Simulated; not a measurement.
The structure in question:

```yaml
crystal:
  lattice:
    - [4.81600, 0.00000, 0.00000]
    - [0.00000, 4.81600, 0.00000]
    - [0.00000, 0.00000, 4.81600]
  atoms:
    - { symbol: Ag, position: [0.00000, 0.00000, 0.00000] }
    - { symbol: O, position: [0.25000, 0.25000, 0.25000] }
    - { symbol: Ag, position: [0.00000, 0.50000, 0.50000] }
    - { symbol: O, position: [0.25000, 0.75000, 0.75000] }
    - { symbol: Ag, position: [0.50000, 0.00000, 0.50000] }
    - { symbol: O, position: [0.75000, 0.25000, 0.75000] }
    - { symbol: Ag, position: [0.50000, 0.50000, 0.00000] }
    - { symbol: O, position: [0.75000, 0.75000, 0.25000] }
```

Q: What does this file describe?

A: The structure is one of AgO. The structure has F-43m (No. 216) symmetry and a face-centred cubic lattice. The arrangement is known as zinc blende (sphalerite type). The cell holds 8 atoms (4 Ag, 4 O), Z = 4. Ag sits among four O in a tetrahedral arrangement at 2.09 Å. Each O has four Ag in a tetrahedral arrangement at 2.09 Å. The bonds build a three-dimensional framework.

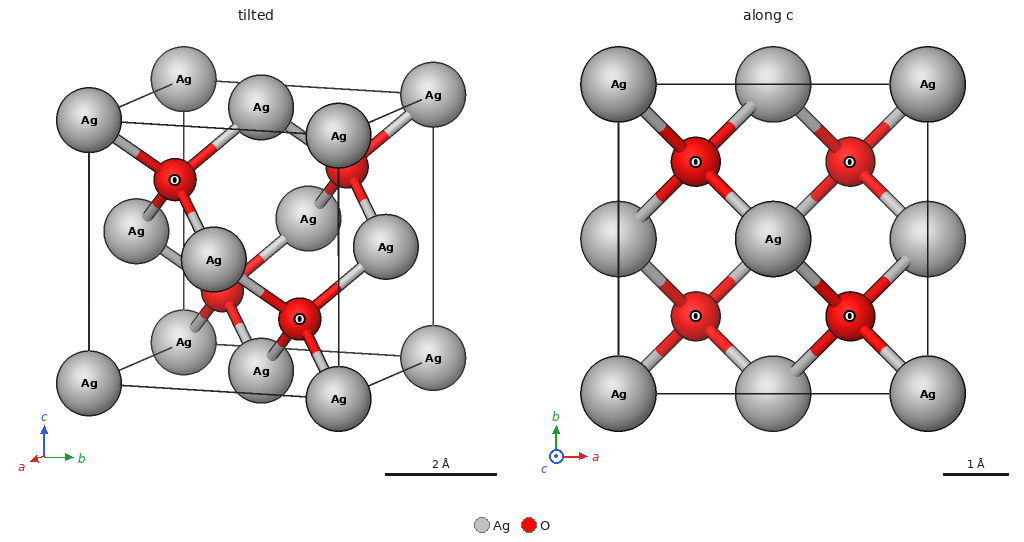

This ball-and-stick model is shown slightly off an axis and along the c axis. The conventional unit cell is outlined; an atom on or near a face, edge or corner is repeated at each equivalent position.

Source of the structure: a structure as deposited in the Crystallography Open Database. Earlier steps of the study may have refined or changed the cell and positions. A calculation with the program used it as input.

At this level of theory the cell isn't at rest (compressed, at 14 GPa), so its distances can differ from those at equilibrium, the more so the softer the solid.
